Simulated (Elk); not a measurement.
## Single-point calculation of PtTe$_{2}$ (part 1 of 2)

PtTe$_{2}$ (3 atoms in the cell), computed with DFT, LDA (Perdew-Wang), all-electron APW+lo, Dirac cores, scalar-relativistic bands, no spin polarisation (Elk 11.2.3 (patched build)).

The structure derives from an entry of the Crystallography Open Database. Some settings of this run were made unusual or wrong on purpose.

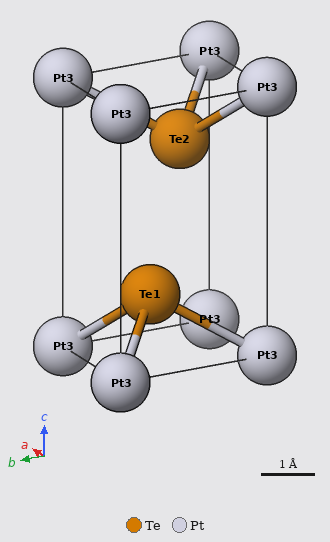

Fig. 1: The input geometry (ball-and-stick view of the cell of the calculation, seen at an oblique angle; atoms are numbered from 1 in the order of the input).

**The input (elk.in)**
```
tasks
  0

xctype
  3

rgkmax
  7.0

gmaxvr
  12.0

lmaxapw
  8

lmaxo
  6

lmaxi
  3

nrmtscf
  1.5

nempty
  5

epspot
  1e-06

epsengy
  1e-05

maxscl
  50

lradstp
  4

swidth
  0.05

sppath
  './'

avec
  7.57780175975 0.00000000000 0.00000000000
  -3.78890087987 6.56256882883 0.00000000000
  0.00000000000 0.00000000000 9.82846557418

atoms
  2
  'Te.in'
  2
  0.333333333000 0.666666667000 0.250000000000   0.000 0.000 0.000
  0.666666667000 0.333333333000 0.750000000000   0.000 0.000 0.000
  'Pt.in'
  1
  0.000000000000 0.000000000000 0.000000000000   0.000 0.000 0.000

ngridk
  7 7 5
```

**Species file Te.in**
```
 'Te'                                       : spsymb
 'tellurium'                                : spname
  -52.0000                                  : spzn
   232600.5708                              : spmass
  0.277350E-06    2.2900    40.9670    600    : rminsp, rmt, rmaxsp, nrmt
  17                                        : nstsp
   1   0   1   2.00000  T                   : nsp, lsp, ksp, occsp, spcore
   2   0   1   2.00000  T
   2   1   1   2.00000  T
   2   1   2   4.00000  T
   3   0   1   2.00000  T
   3   1   1   2.00000  T
   3   1   2   4.00000  T
   3   2   2   4.00000  T
   3   2   3   6.00000  T
   4   0   1   2.00000  T
   4   1   1   2.00000  T
   4   1   2   4.00000  T
   4   2   2   4.00000  F
   4   2   3   6.00000  F
   5   0   1   2.00000  F
   5   1   1   2.00000  F
   5   1   2   2.00000  F
   1                                        : apword
    0.1500   0  F                           : apwe0, apwdm, apwve
   0                                        : nlx
   5                                        : nlorb
   0   2                                    : lorbl, lorbord
    0.1500   0  F                           : lorbe0, lorbdm, lorbve
    0.1500   1  F
   1   2                                    : lorbl, lorbord
    0.1500   0  F                           : lorbe0, lorbdm, lorbve
    0.1500   1  F
   2   2                                    : lorbl, lorbord
    0.1500   0  F                           : lorbe0, lorbdm, lorbve
    0.1500   1  F
   2   2                                    : lorbl, lorbord
    0.1500   0  F                           : lorbe0, lorbdm, lorbve
   -1.5022   0  T
   0   2                                    : lorbl, lorbord
    0.1500   0  F                           : lorbe0, lorbdm, lorbve
   -0.5594   0  T
```

**Species file Pt.in**
```
 'Pt'                                       : spsymb
 'platinum'                                 : spname
  -78.0000                                  : spzn
   355605.4401                              : spmass
  0.226455E-06    2.4700    42.0382    700    : rminsp, rmt, rmaxsp, nrmt
  22                                        : nstsp
   1   0   1   2.00000  T                   : nsp, lsp, ksp, occsp, spcore
   2   0   1   2.00000  T
   2   1   1   2.00000  T
   2   1   2   4.00000  T
   3   0   1   2.00000  T
   3   1   1   2.00000  T
   3   1   2   4.00000  T
   3   2   2   4.00000  T
   3   2   3   6.00000  T
   4   0   1   2.00000  T
   4   1   1   2.00000  T
   4   1   2   4.00000  T
   4   2   2   4.00000  T
   4   2   3   6.00000  T
   4   3   3   6.00000  F
   4   3   4   8.00000  F
   5   0   1   2.00000  T
   5   1   1   2.00000  F
   5   1   2   4.00000  F
   5   2   2   4.00000  F
   5   2   3   5.00000  F
   6   0   1   1.00000  F
   1                                        : apword
    0.1500   0  F                           : apwe0, apwdm, apwve
   0                                        : nlx
   7                                        : nlorb
   0   2                                    : lorbl, lorbord
    0.1500   0  F                           : lorbe0, lorbdm, lorbve
    0.1500   1  F
   1   2                                    : lorbl, lorbord
    0.1500   0  F                           : lorbe0, lorbdm, lorbve
    0.1500   1  F
   2   2                                    : lorbl, lorbord
    0.1500   0  F                           : lorbe0, lorbdm, lorbve
    0.1500   1  F
   3   2                                    : lorbl, lorbord
    0.1500   0  F                           : lorbe0, lorbdm, lorbve
    0.1500   1  F
   3   2                                    : lorbl, lorbord
    0.1500   0  F                           : lorbe0, lorbdm, lorbve
   -2.5235   0  T
   1   2                                    : lorbl, lorbord
    0.1500   0  F                           : lorbe0, lorbdm, lorbve
   -1.9151   0  T
   2   2                                    : lorbl, lorbord
    0.1500   0  F                           : lorbe0, lorbdm, lorbve
   -0.2143   0  T
```

Launched with:
```bash
OMP_NUM_THREADS=1 elk
```

**Standard output**
```
┌─────────────────────────────────┐
│ Elk code version 11.2.3 started │
└─────────────────────────────────┘

┌──────────────────┐
│ Current task : 0 │
└──────────────────┘

Warning(occupy): not enough empty states for s.c. loop 1

Warning(occupy): not enough empty states for s.c. loop 2

Warning(occupy): not enough empty states for s.c. loop 3

Warning(occupy): not enough empty states for s.c. loop 4

Warning(occupy): not enough empty states for s.c. loop 5

Warning(occupy): not enough empty states for s.c. loop 6

Warning(occupy): not enough empty states for s.c. loop 7

Warning(occupy): not enough empty states for s.c. loop 8

Warning(occupy): not enough empty states for s.c. loop 9

Warning(occupy): not enough empty states for s.c. loop 10

Warning(occupy): not enough empty states for s.c. loop 11

Warning(occupy): not enough empty states for s.c. loop 12

Warning(occupy): not enough empty states for s.c. loop 13

Warning(occupy): not enough empty states for s.c. loop 14

Warning(occupy): not enough empty states for s.c. loop 15

Warning(gndstate): core states of species 1 leak from the muffin-tin :   0.2300404274E-02

Warning(gndstate): core states of species 2 leak from the muffin-tin :   0.8848766071E-03

┌──────────────────┐
│ Elk code stopped │
└──────────────────┘
```

**INFO.OUT (set-up, first and last loops)**
```
┌─────────────────────────┐
│ Elk code version 11.2.3 │
└─────────────────────────┘

All units are atomic (Hartree, Bohr, etc.)

┌─────────────────────────────────────────────────┐
│ Ground-state run starting from atomic densities │
└─────────────────────────────────────────────────┘

Lattice vectors :
   7.577801760       0.000000000       0.000000000
  -3.788900880       6.562568829       0.000000000
   0.000000000       0.000000000       9.828465574

Reciprocal lattice vectors :
  0.8291567273      0.4787138597      -0.000000000
   0.000000000      0.9574277194       0.000000000
   0.000000000      -0.000000000      0.6392844600

Unit cell volume      :    488.7680757
Brillouin zone volume :   0.5075008491

Muffin-tin inner radius fraction :   0.1000000000E-01

Nuclei treated as point charges

Species : 1 (Te)
 parameters loaded from : Te.in
 name : tellurium
 nuclear charge    :   -52.00000000
 electronic charge :    52.00000000
 atomic mass :    232600.5708
 muffin-tin radius :    2.290000000
 number of radial points in muffin-tin :    897
 inner part over the whole radius :   0.9407138781E-02
 number on inner part of muffin-tin    :    641
 approximate nuclear radius :   0.8944870508E-04
 number of mesh points to nuclear radius :    340
 atomic positions (lattice), magnetic fields (Cartesian) :
  1 :   0.33333333 -0.33333333  0.25000000    0.00000000  0.00000000  0.00000000
  2 :  -0.33333333  0.33333333 -0.25000000    0.00000000  0.00000000  0.00000000

Species : 2 (Pt)
 parameters loaded from : Pt.in
 name : platinum
 nuclear charge    :   -78.00000000
 electronic charge :    78.00000000
 atomic mass :    355605.4401
 muffin-tin radius :    2.470000000
 number of radial points in muffin-tin :   1049
 inner part over the whole radius :   0.9773414922E-02
 number on inner part of muffin-tin    :    757
 approximate nuclear radius :   0.1029052813E-03
 number of mesh points to nuclear radius :    413
 atomic positions (lattice), magnetic fields (Cartesian) :
  1 :   0.00000000  0.00000000  0.00000000    0.00000000  0.00000000  0.00000000

Total number of atoms per unit cell :    3
Total muffin-tin volume :    163.7280847
 ratio of muffin-tin to unit cell volume :   0.3349811349

Spin treatment :
 spin-unpolarised

Number of Bravais lattice symmetries :   24
Number of crystal symmetries         :   12
Crystal has inversion symmetry
Real symmetric eigensolver will be used

k-point grid :      7     7     5
k-point offset :    0.000000000       0.000000000       0.000000000
k-point set is reduced with full crystal symmetry group
Total number of k-points :       32

Muffin-tin radius times maximum |G+k| :    7.000000000
 using average radius
Maximum |G+k| for APW functions       :    2.978723404
Maximum (1/2)|G+k|²                   :    4.436396560
Maximum |G| for potential and density :    12.00000000
Constant for pseudocharge density :    7
 order of it for each species :   14  14
 order of it for pair densities of each species (exact exchange by exxq0 0: 14) :    9  11
Radial integration step length :    4

G-vector grid sizes :     30    30    40
Number of G-vectors :    14287

Maximum angular momentum used for
 APW functions            :    8
 outer part of muffin-tin :    6
 inner part of muffin-tin :    3

Total nuclear charge    :   -182.0000000
Total core charge       :    120.0000000
Total valence charge    :    62.00000000
Total excess charge     :    0.000000000
Total electronic charge :    182.0000000

Effective Wigner radius, rₛ :   0.8622786071

Number of empty states         :     15
Total number of valence states :     47
Total number of core states    :    120

Third-order local-orbitals added for an l without core states : T
Total number of local-orbitals :     68

Exchange-correlation functional :      3     0     0
 Perdew-Wang/Ceperley-Alder, Phys. Rev. B 45, 13244 (1992)
 gradient requirement :    0
 local density approximation (LDA)

Smearing type :    3
 Fermi-Dirac
Smearing width :   0.5000000000E-01
Effective electronic temperature (K) :    15788.75124

Mixing type :    3
 Broyden mixing, J. Phys. A: Math. Gen. 17, L317 (1984)

Kohn-Sham potential initialised from atomic data

┌──────────────────────────────┐
│ Self-consistent loop started │
└──────────────────────────────┘

┌─────────────────┐
│ Loop number : 1 │
└─────────────────┘

Energies :
 Fermi                       :     0.20786880708273
 sum of occupied eigenvalues :     -19587.255340231
 electron kinetic            :      35442.614956385
 core electron kinetic       :      34287.318443095
 Coulomb                     :     -66774.710560431
 Coulomb potential           :     -54125.798751297
 nuclear-nuclear             :     -2776.0123203590
 electron-nuclear            :     -73926.149138018
 Hartree                     :      9927.4508979458
 Madelung                    :     -39711.811184782
 xc potential                :     -904.07154531777
 exchange                    :     -669.39318019725
 correlation                 :     -18.148842324841
 electron entropic           :    -0.38510073671681
 total energy                :     -32020.022727305

Charges :
 core                        :    120.0000000
 valence                     :    62.00000000
 interstitial                :    7.811955954
 muffin-tins (core leakage)
  species : 1 (Te)
   atom 1                    :    49.07583902     (  0.2369043537E-02)
   atom 2                    :    49.07583902     (  0.2369043537E-02)
  species : 2 (Pt)
   atom 1                    :    76.03636601     (  0.9677925495E-03)
 total in muffin-tins        :    174.1880440
 total calculated charge     :    181.9933902
 total charge                :    182.0000000
 error                       :   0.6609777740E-02

┌─────────────────┐
│ Loop number : 2 │
└─────────────────┘
```

Time and hardware: the Elk run behind this (3 atoms in its input) took 21 s of wall time on one thread of Intel Xeon Platinum 8488C (Sapphire Rapids). The host was shared with other jobs.
